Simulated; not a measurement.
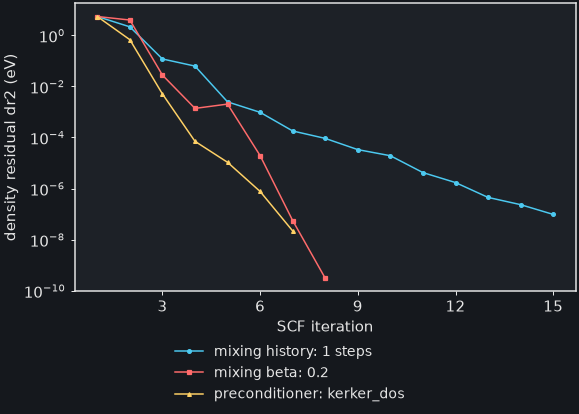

Several SCF runs on one cell, each with SCF settings of its own.
System: C (Cmme, 4 atoms in the cell).
Method: DFT PBE, scalar-relativistic, plane waves, PAW; cutoff 420 eV, 18×18×6 k-mesh, Gaussian smearing of 0.1 eV.

Q: Which runs converged, and in how many iterations?

A: “preconditioner: kerker_dos” converged in 7 iterations. “mixing beta: 0.2” converged in 8 iterations. “mixing history: 1 steps” converged in 15 iterations.

The converged runs agree in energy within 1 meV per atom.

Timing: 3 timed runs behind this (PBE single point; inputs of 4 atoms) took 8.4 to 15 s of wall time each, on one thread of Intel Xeon Platinum 8259CL (Skylake/Cascade Lake). The hosts were shared, and the program was a development build.
